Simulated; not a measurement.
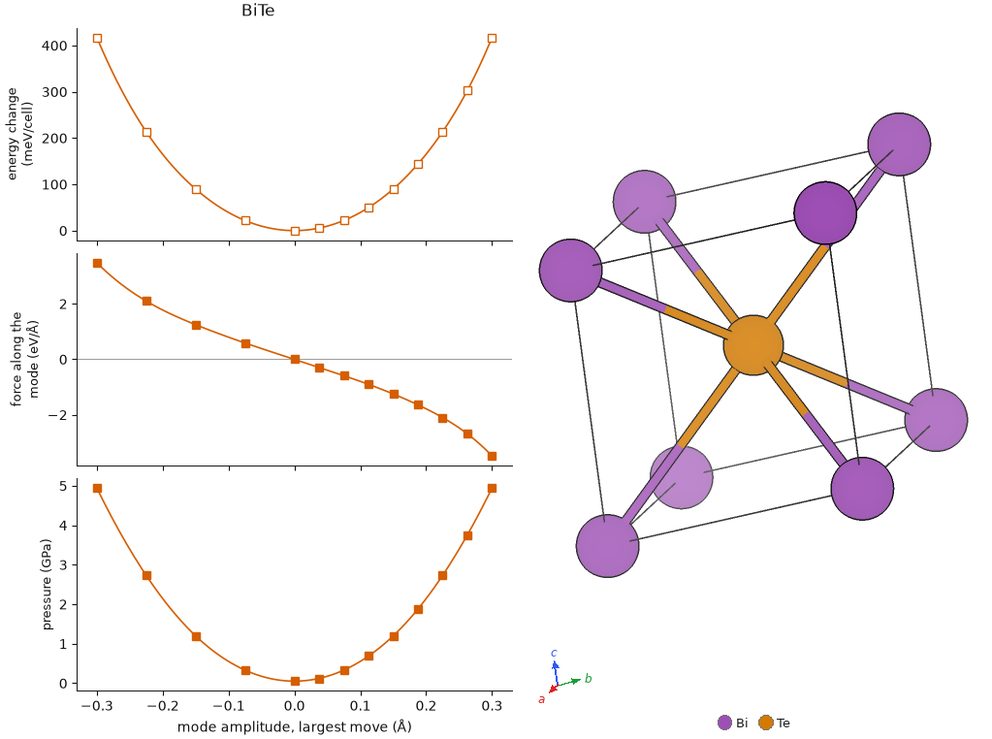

The figure shows the energy change, force along the mode and pressure against mode amplitude for BiTe, space group Fm-3m (No. 225). The cell is drawn beside the plot.

Starting cell:
```
CELL_PARAMETERS angstrom
0.00000 3.19715 3.19715
3.19715 0.00000 3.19715
3.19715 3.19715 0.00000
ATOMIC_POSITIONS crystal
Bi 0.00000 0.00000 0.00000
Te 0.50000 0.50000 0.50000
```

Displacement pattern for amplitude 1 (x, y, z for each atom, in the order of the cell):
| atom | x | y | z |
| --- | --- | --- | --- |
| Bi1 | 0.00 | −0.61 | 0.00 |
| Te2 | 0.00 | 1.00 | 0.00 |

Computed with an electronic-structure code: a normal mode of the cell frozen into a crystal at growing amplitude, by plane-wave density functional theory with PAW datasets, free energies less that of the undisturbed cell, pressure positive in compression; scalar-relativistic. Level: PBEsol, no spin polarisation.

| setting | value |
| --- | --- |
| wave cutoff | 420 eV |
| k mesh | 16×16×16 |
| occupations | Gaussian |
| smearing width | 0.15 eV |
| k shift | (0, 0, 0) (mesh steps) |
| start | relaxed |

The points at mode amplitude −0.225, −0.075, 0.15 and 0.3 follow from computed ones by symmetry.

### Is the given structure stable along this path?

Yes: the energy rises on both sides of the starting structure, which is therefore a minimum along this path.

### What does the force along the mode do across the range?

It falls from 3.48 eV/Å at mode amplitude −0.3000 Å to −3.48 eV/Å at 0.3000 Å, and changes sign near 0.000 Å.

### What does the pressure do across the range?

It goes from 4.943 GPa at mode amplitude −0.3000 Å to 4.943 GPa at 0.3000 Å, not monotonically, with a low of 0.052 GPa at 0.0000 Å.

### What does the calculation give for the harmonic force constant k (E = k x²/2 near the start)?

7.67 eV/Å².

### What does the calculation give for the phonon wavenumber?

101 cm⁻¹.

Run times: 9 of the runs behind this (PBEsol single point; inputs of 2 atoms) took 4.4 to 15 s of wall time each (median 12 s), on 2 threads of Intel Xeon 6975P-C (Granite Rapids). Launch command: `dft run input.yaml --threads 2 --pin off --max-ram 5120MiB --backend cpu --events-out ev --progress --plain --runs-dir out`. The hosts were shared with other jobs. The program was a development build.
